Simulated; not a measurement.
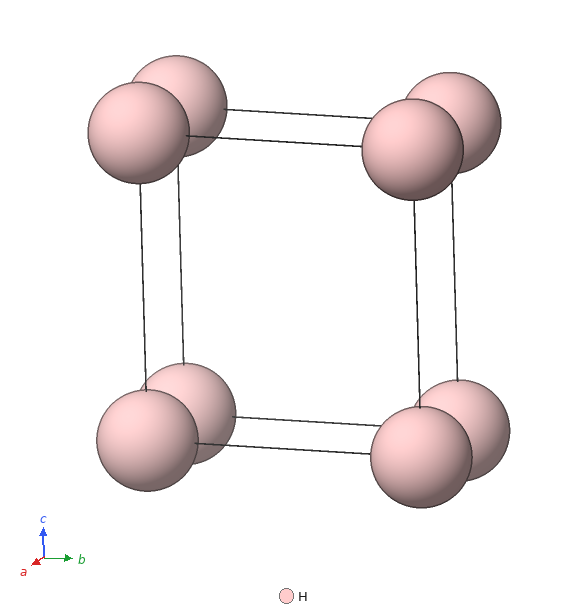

Spheres-only drawing of the structure, looking slightly off an axis. The edges of the conventional unit cell are marked.

Cell dimensions are a = 1.001 Å, b = 2.565 Å, c = 2.797 Å, α = 87.45°, β = 85.23°, γ = 86.02°.

Question: How many atoms are there in one cell?

Answer: 1 (hydrogen), counting shared atoms by their share.

Question: Identify the space group.

Answer: P-1 (No. 2), with H on 1a.

It goes back to a structure listed in the Materials Project. Earlier steps of the study may have refined or changed the cell and positions. A calculation with the program used it as input.

The PBE single point behind this needed 20 s of wall time on one thread (processor not recorded). The program was a development build.
